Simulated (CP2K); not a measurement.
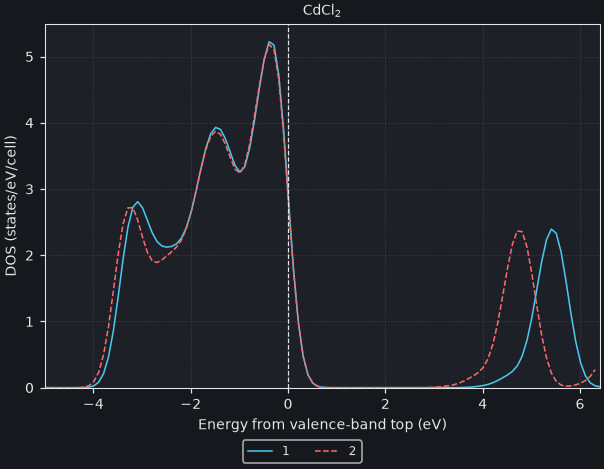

Total densities of states of CdCl$_{2}$, space group R-3m, 3 atoms in the primitive cell (a = 3.850 Å, c = 17.460 Å (hexagonal axes)), by two methods on the same cell. The DOS curves are built from the levels of the k mesh with Gaussians 0.55 eV wide, which also blur the band edges; ripples of that width can come from the mesh. Each is counted from its own valence-band top.

**Which curve is which? The methods: r2SCAN, PBEsol.**

1 is r2SCAN; 2 is PBEsol. r2SCAN gives a gap of 3.96 eV and PBEsol gives a gap of 3.24 eV.

Settings. r2SCAN: POTENTIAL_UZH Cd GTH-SCAN-q12, Cl GTH-SCAN-q7; TZVP-MOLOPT-SCAN-GTH basis, no spin polarisation, no spin-orbit coupling, 8×8×8 k mesh, Fermi-Dirac smearing of 0.1 eV (CP2K 2026.2). PBEsol: POTENTIAL_UZH Cd GTH-PBE-q12, Cl GTH-PBE-q7; TZVP-MOLOPT-PBE-GTH basis, no spin polarisation, no spin-orbit coupling, 8×8×8 k mesh, Fermi-Dirac smearing of 0.05 eV (CP2K).

Gaps are the smallest over all k points computed. The cell's inner coordinates are idealised or old. The basis of atomic orbitals isn't converged, which shifts gaps and empty levels. LDA, GGA and most meta-GGA functionals understate gaps. PBEsol: the potentials were made for another functional.

Wall-clock times with 3 atoms in the input: PBEsol band structure, 40 s; r2SCAN band structure, 1.7 min. They ran on one thread of Arm Neoverse V1. Launch command: `OMP_NUM_THREADS=1 cp2k.psmp -i cdcl2_bands.inp -o cdcl2_bands.out`. This isn't a like-for-like benchmark. The hosts were shared with other jobs.
